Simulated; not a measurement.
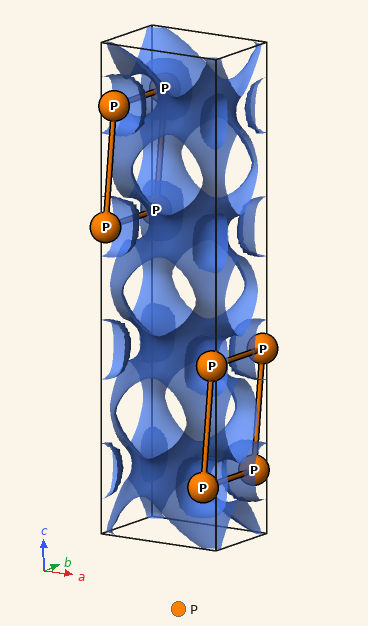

Figure. P. Isosurface of the electron localisation function at 0.65 (blue), seen slightly off an axis. Only the valence region is drawn (cores and ρ < 0.01 e/Å³ removed). Sticks mark near contacts.

Space group P2/m (the run itself found P-1); a cell that goes back to a database of computed crystals (as listed there, or changed since), not necessarily the ambient phase; not relaxed (largest force 0.5 eV/Å).

Level of theory: DFT PBEsol, scalar-relativistic, plane waves, PAW.

In a PAW calculation such maps are meaningful between the atoms, not at the nuclei.

Input file:

```
crystal:
  lattice:
    - [-2.4347371633, 0.0, -0.0052449062]
    - [0.0, -2.4346254889, 0.0]
    - [-0.0198044141, -0.7303876467, 9.5858951055]
  atoms:
    - { symbol: P, position: [1.0, -0.2625, 0.875] }
    - { symbol: P, position: [1.0, -0.1125, 0.375] }
    - { symbol: P, position: [0.0, -0.0375, 0.125] }
    - { symbol: P, position: [0.0, -0.1875, 0.625] }
basis:
  ecutwfc: 420
kpoints:
  mp_grid: { grid: [24, 24, 6] }
hamiltonian:
  xc: pbesol
scf:
  occupations: { method: gaussian, width: 0.15 }
output:
  forces: true
  stress: true
  eigenvalues: true
  write_density: true
  write_potential: true
  elf: true
  volumetric_format: npy
```

Command:

```sh
dft run input.yaml --threads 2 --pin off --max-ram 5120MiB --backend cpu --events-out ev --progress --plain --runs-dir out
```

Below, planes, directions and counts refer to the conventional cell (a = 2.43 Å, b = 2.43 Å, c = 9.61 Å, α = 90.01°, β = 94.36°, γ = 90.00°).

### Where are the electrons localised?

The ELF exceeds this value in one network that runs through the whole crystal, counted in one cell of 4 atoms. Regions shared between cells count once. There are no localised bonds or lone pairs at this value. Along the contacts the grid gives the following. P–P (2.40 Å): the ELF peaks at about 0.85 between the atoms. P–P (2.51 Å): the ELF peaks at about 0.85 between the atoms.

### Does the calculation give a band gap?

It is gapless in this calculation (a metal or semimetal).

Timing: the PBEsol single point behind this (4 atoms in its input) took 72 s (wall time) on 2 threads of Intel Xeon Platinum 8259CL (Skylake/Cascade Lake), with a peak memory of 1.3 GiB. The host was shared with other jobs. The program was a development build.
